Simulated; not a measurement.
System: Ta₂O₅, space group I4/mmm, 7 atoms in the primitive cell.

```cif
data_structure
_symmetry_space_group_name_H-M 'I4/mmm'
_symmetry_Int_Tables_number 139
_cell_length_a 5.3035
_cell_length_b 5.3035
_cell_length_c 9.5870
_cell_angle_alpha 90.000
_cell_angle_beta 90.000
_cell_angle_gamma 90.000
_cell_volume 269.65
loop_
_atom_site_label
_atom_site_type_symbol
_atom_site_symmetry_multiplicity
_atom_site_Wyckoff_symbol
_atom_site_fract_x
_atom_site_fract_y
_atom_site_fract_z
_atom_site_occupancy
Ta1 Ta 4 e 0.50000 0.50000 0.30191 1
O1 O 8 f 0.25000 0.25000 0.25000 1
O2 O 2 a 0.00000 0.00000 0.00000 1
```

Method: PBEsol, built-in PAW, spin-orbit coupling, no magnetisation, 7×7×7 k mesh, 420 eV cutoff.

Predict the main features of the band structure. The path is Γ–X–Y–Σ–Γ–Z–Σ1–N–P–Y1–Z|X–P.

The bands leave a gap. The gap along this path is 1.55 eV and direct: both edges lie at Γ. The top valence band spans 2.0 eV and the lowest conduction band 1.8 eV. The direct gaps are 3.80 eV at Y1, 1.72 eV at Z and 3.80 eV at Y.

The PAW data sets were made with another functional. LDA, GGA and most meta-GGA functionals understate gaps. The cell is at −4 GPa in this functional. The cell comes from a database of computed structures, and whether it is the stable form of this composition wasn't checked. In reduced coordinates of the cell that was run, X is (0.5, −0.5, 0), Y is (0.5, −0.5, 0.153), Σ is (0.327, −0.327, 0.327), Z is (0.5, 0.5, −0.5), Σ1 is (0.673, 0.327, −0.327), N is (0.5, 0, 0), P is (0.75, −0.25, −0.25) and Y1 is (0.847, 0.153, −0.5).

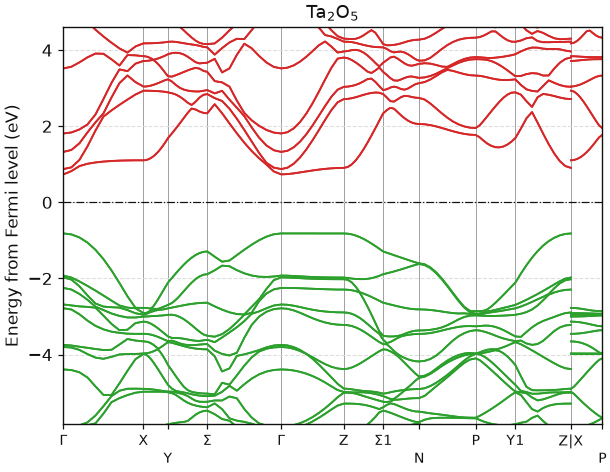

Band structure. Energies are counted from the Fermi level.

Timing: the PBEsol band structure with spin-orbit coupling behind this (7 atoms in its input) took 2.3 min (wall time) on 4 threads of Arm Neoverse V2, with a peak memory of 1.7 GiB. The command was `dft run input.yaml --threads 4 --pin off --max-ram 11264MiB --backend cpu --events-out ev --progress --plain --runs-dir out`. The host was shared, and the program was a development build.
